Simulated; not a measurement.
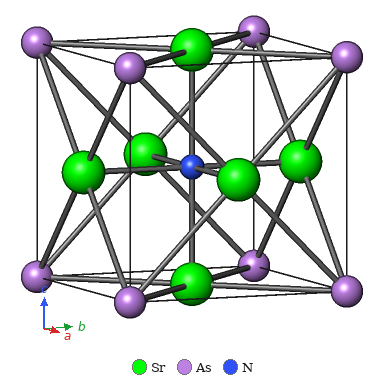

System: Sr₃AsN, space group Pm-3m (No. 221). The picture shows the cell.

Input file:
```
crystal:
  lattice:
    - [5.0871544977, 0.0, 0.0]
    - [0.0, 5.0871544977, 0.0]
    - [0.0, 0.0, 5.0871544977]
  atoms:
    - { symbol: Sr, position: [0.0, 0.5, 0.5] }
    - { symbol: Sr, position: [0.5, 0.0, 0.5] }
    - { symbol: Sr, position: [0.5, 0.5, 0.0] }
    - { symbol: As, position: [0.0, 0.0, 0.0] }
    - { symbol: "N", position: [0.5, 0.5, 0.5] }
kpoints:
  mp_grid: { grid: [4, 4, 4] }
hamiltonian:
  xc: r2scan
scf:
  occupations: { method: fixed }
dielectric: {}
```

Run as:
```bash
dft run input.yaml --threads 4 --pin off --max-ram 5529MiB --backend cpu --events-out ev --progress --plain --runs-dir out
```

Method: Born effective charges by linear response at the zone centre, in units of the proton charge, Cartesian axes of the given cell; DFT, r2SCAN, plane waves, PAW. Level: r2SCAN, no spin polarisation.

| setting | value |
| --- | --- |
| periodic directions | 3 |
| potentials | PAW |
| wave cutoff | 500 eV |
| k mesh | 4×4×4 |

Predict the mean Born effective charge of each atom. The cases: Sr 1; Sr 2; Sr 3; As; N.

The largest in size is that of N, −4.33 e, and the charges add up to 0.00 e. The diagonal components of each atom differ by at most 0.08 e.

```
atom  mean Born effective charge (e)  Born charge xx (e)  Born charge zz (e)
Sr 1                            2.54               2.594               2.511
Sr 2                            2.54               2.511               2.511
Sr 3                            2.54               2.511               2.594
  As                           -3.28              -3.283              -3.283
   N                           -4.33              -4.333              -4.333
```

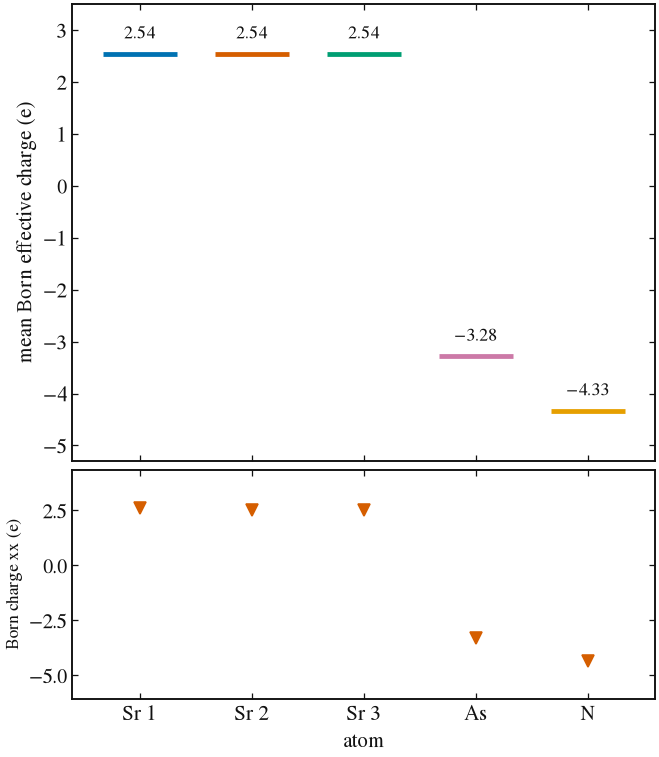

Caveats: field response not settled on the k mesh.

Cost: the run behind this (5 atoms in its input) took 52 s on 4 threads of Arm Neoverse V2, with a peak memory of 1.4 GiB. The host was shared, and the program was a development build.
